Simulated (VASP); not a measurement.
# Zn3CdS4: what the fields show

Input file:

```
PREC = Accurate
ENCUT = 520
EDIFF = 1E-6
ISMEAR = 0
SIGMA = 0.1
LREAL = False
LASPH = True
NELM = 100
ALGO = Normal
ISIF = 2
LWAVE = False
LCHARG = True
GGA = PE
LELF = True
LVHAR = True
NBANDS = 46
```

Command:

```sh
cat potpaw_PBE.64/Zn/POTCAR potpaw_PBE.64/Cd/POTCAR potpaw_PBE.64/S/POTCAR > POTCAR
mpirun -np 1 vasp_std > vasp.out
```

Below, planes, directions and counts refer to the conventional cell (a = 5.51 Å, b = 5.51 Å, c = 5.51 Å, α = 90.00°, β = 90.00°, γ = 90.00°).

Space group P-43m; a cell that goes back to a database of computed crystals (as listed there, or changed since), not necessarily the ambient phase; computed pressure about 2 GPa in this cell.

Computed with VASP 6.6.1, Kohn-Sham DFT of a periodic cell, PBE, VASP PAW PBE potentials, recommended.

The density is the valence pseudo-density of a PAW calculation; it isn't the true density close to the nuclei.

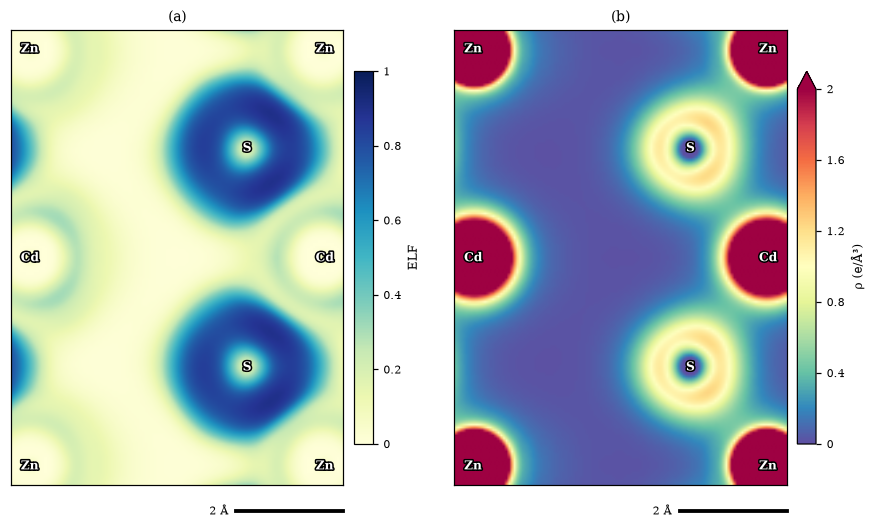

Figure 1. (a) ELF; (b) valence charge density (pseudo) on the (101) plane of the conventional cell.

> What do the fields say about this system?

The plane passes through Zn, Cd and S nuclei.
Zn–S (2.35 Å): ρ is about 0.5 e/Å³ halfway; the ELF peaks at about 0.90 in the valence shell of S, 0.8 Å from its nucleus, and is about 0.55 at the midpoint.
Cd–S (2.51 Å): ρ is about 0.43 e/Å³ halfway; the ELF peaks at about 0.90 in the valence shell of S, 0.8 Å from its nucleus, and is about 0.35 at the midpoint.
Between the atoms the lowest density in this plane is 0.01 e/Å³.

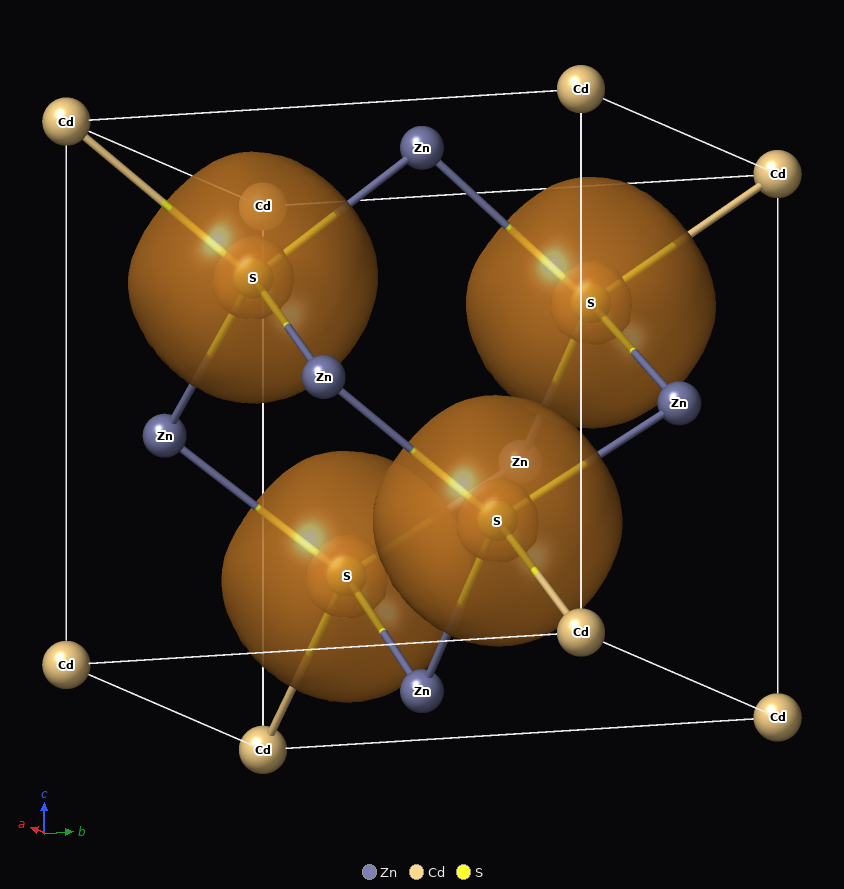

Figure 2. Isosurface of the ELF at 0.65 (orange), seen at an oblique angle. Core shells and regions of very low density are left out. Sticks mark near contacts.

> Describe the localisation domains.

The surface consists of four regions wrapped around S (the valence shell of each), counted in one cell of 8 atoms. Regions shared between cells count once.

> Does the calculation give a band gap?

It is gapped, with a Kohn–Sham gap of 1.8 eV at the computed k-points, an upper bound to the gap of this method.

Run time: the PBE single point behind this (8 atoms in its input) took 44 s (wall time) on one MPI rank of Intel Xeon 6975P-C (Granite Rapids). The host was shared with other jobs, which can slow a run.
